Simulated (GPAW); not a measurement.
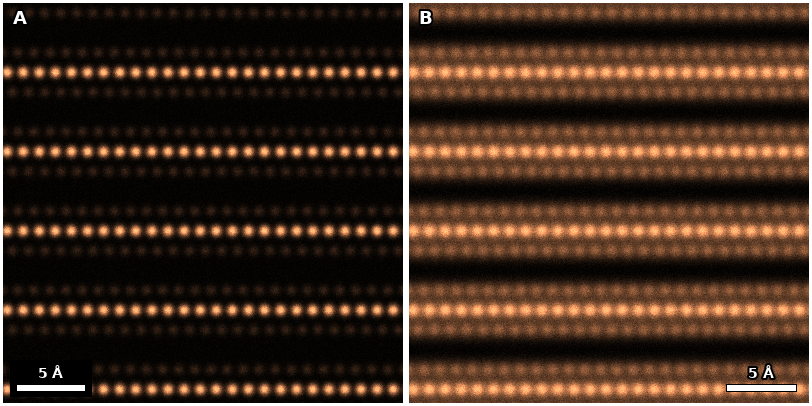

Two simulated images of the same area of SnS2 (P-3m1, No. 164) along [310], with a probe of 0.62 Å. One is incoherent Z contrast (Z^1.7 per atom), the other the projected potential of neutral atoms blurred by the probe (iDPC-like, thin sample). Brightness is counted from the darkest point of the image. Shot noise was added. Model: an entry of the Crystallography Open Database, as set up for an electronic-structure calculation.

Which panel is which, and how can one tell?

Answer. A is the Z-contrast image and B the potential image. The columns of 1 S per repeat reach about 14 % of the brightest peak (1 Sn) in A but about 48 % in B, mainly since the potential grows much more slowly with atomic number.

Time and hardware: a run of the PBE single point behind this (3 atoms in its input) took 22 s of wall time on one thread of Intel Xeon 6975P-C (Granite Rapids). The host was shared with other jobs, which can slow a run.
